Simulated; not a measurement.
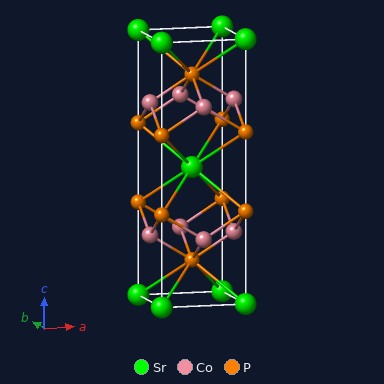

System: SrCo₂P₂, space group I4/mmm (No. 139). The picture shows the conventional cell.

Starting cell:
```
CELL_PARAMETERS angstrom
-1.86157 1.86157 5.72486
1.86157 -1.86157 5.72486
1.86157 1.86157 -5.72486
ATOMIC_POSITIONS crystal
Sr 0.00000 0.00000 0.00000
Co 0.75000 0.25000 0.50000
Co 0.25000 0.75000 0.50000
P 0.35034 0.35034 0.00000
P 0.64966 0.64966 0.00000
```

Calculation: third-order Birch-Murnaghan fit to density functional energies at scaled volumes of the given relaxed cell, shape and atoms relaxed at each volume (as far as symmetry leaves them free); energies count from the fitted minimum; plane waves with PAW datasets, Γ-centred k mesh. Level: PBEsol, collinear spin.

- wave cutoff: 420 eV
- k mesh: 14×14×14
- occupations: Gaussian
- smearing width: 0.1 eV

What does the calculation give for the energy above the minimum and pressure against volume? The volume takes the values 14.919, 15.395, 15.871, 16.348, 16.824 Å³/atom.

A third-order Birch–Murnaghan fit gives V0 = 15.87 Å³/atom, B0 = 90.1 GPa and B′ = 3.6. The energy above the minimum is 17.6 meV/atom at volume 14.919 Å³/atom and 14.7 meV/atom at 16.824 Å³/atom; the lowest computed point is at volume 15.871 Å³/atom (0.0 meV/atom). The pressure falls from 6.13 GPa at volume 14.919 Å³/atom to −4.71 GPa at 16.824 Å³/atom, and changes sign near 15.87 Å³/atom. The solid is metallic at every point.

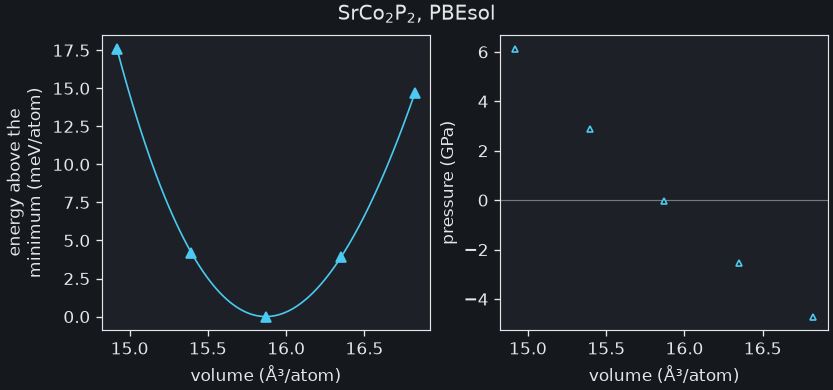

Wall time of the runs with 5 atoms in the input, where recorded: PBEsol fixed-volume relaxation (4 runs), 2.8 to 3.5 min each; PBEsol cell relaxation, 3.2 min. They ran on 2 threads of Arm Neoverse V2. Launch command: `dft run input.yaml --threads 2 --pin off --max-ram 5120MiB --backend cpu --events-out ev --progress --plain --runs-dir out`. The times give a sense of scale, and aren't a controlled comparison. The hosts were shared with other jobs. The program was a development build.
